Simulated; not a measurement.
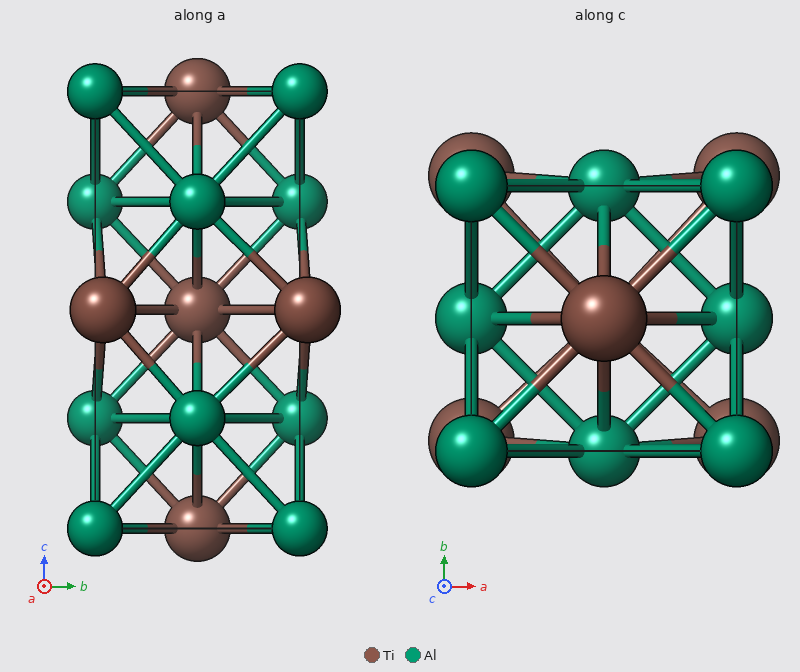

The figure gives a ball-and-stick picture of the atoms, viewed along the a axis and along the c axis. Lines trace the edges of the simulation cell.

This input was run:
```yaml
crystal:
  lattice:
    - [3.88329512, 0.0, 0.0]
    - [0.0, 3.88329512, 0.0]
    - [0.0, 0.0, 8.2968849545]
  atoms:
    - { symbol: Ti, position: [0.0, 0.0386269895, 0.5] }
    - { symbol: Ti, position: [0.5, 0.5, 0.0] }
    - { symbol: Ti, position: [0.5, 0.5, 0.5] }
    - { symbol: Al, position: [0.0, 0.5, 0.2523516175] }
    - { symbol: Al, position: [0.0, 0.5, 0.7476483825] }
    - { symbol: Al, position: [0.5, 0.0, 0.2523516175] }
    - { symbol: Al, position: [0.5, 0.0, 0.7476483825] }
    - { symbol: Al, position: [0.0, 0.0, 0.0] }
basis:
  ecutwfc: 420
kpoints:
  mp_grid: { grid: [10, 10, 6] }
hamiltonian:
  xc: pbesol
scf:
  occupations: { method: gaussian, width: 0.15 }
output:
  forces: true
  stress: true
  eigenvalues: true
```
Run as:
```sh
dft run input.yaml --threads 2 --pin off --max-ram 5120MiB --backend cpu --events-out ev --progress --plain --runs-dir out
```

Electronic-structure method: DFT PBEsol, scalar-relativistic, plane waves, PAW. Parameters: a plane-wave cutoff of 420 eV, a 10×10×6 sampling of the Brillouin zone, Gaussian smearing of 0.15 eV, no spin polarisation.

**Metal or not?**

No gap: in this calculation bands cross the Fermi level.

**What is the pressure at this volume?**

The computed pressure is 0.3 GPa (compressed: it would expand).

It goes back to a structure listed in the Materials Project. The cell was then strained or its atoms displaced on purpose. It was run through an electronic-structure code as a DFT input.

At this level of theory the run's own cell isn't at rest (forces up to 1.6 eV/Å), so its distances can differ from those at equilibrium, the more so the softer the solid.

Run time: the PBEsol single point behind this (8 atoms in its input) took 13 s (wall time) on 2 threads of Intel Xeon 6975P-C (Granite Rapids), with a peak memory of 0.74 GiB. The host was shared with other jobs. The program was a development build.
